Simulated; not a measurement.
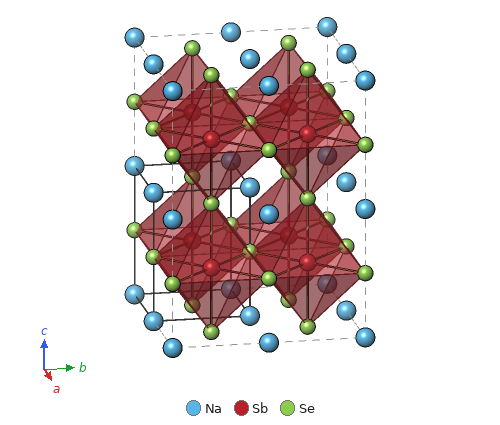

Polyhedra are drawn about Sb (bonds: Sb–Se below 3.3 Å); other atoms are plain spheres.

NaSbSe2 (space group P4/mmm, No. 123). Coordinates: coordinates from a relaxation with DFT r2SCAN, scalar-relativistic, plane waves, PAW.

Sharing among the drawn polyhedra:

| site | polyhedron | corner-sharing neighbours | edge-sharing | face-sharing | bond (Å) |
| --- | --- | --- | --- | --- | --- |
| Sb | SbSe6 octahedron | 6 | 4 | 0 | 2.83–2.94 |

They form a three-dimensional framework of corner- and edge-sharing octahedra.

The r2SCAN cell relaxation behind this (4 atoms in its input) took 3.3 min of wall time on one thread of Arm Neoverse V2. The host was shared, so the time is rough. The program was a development build.
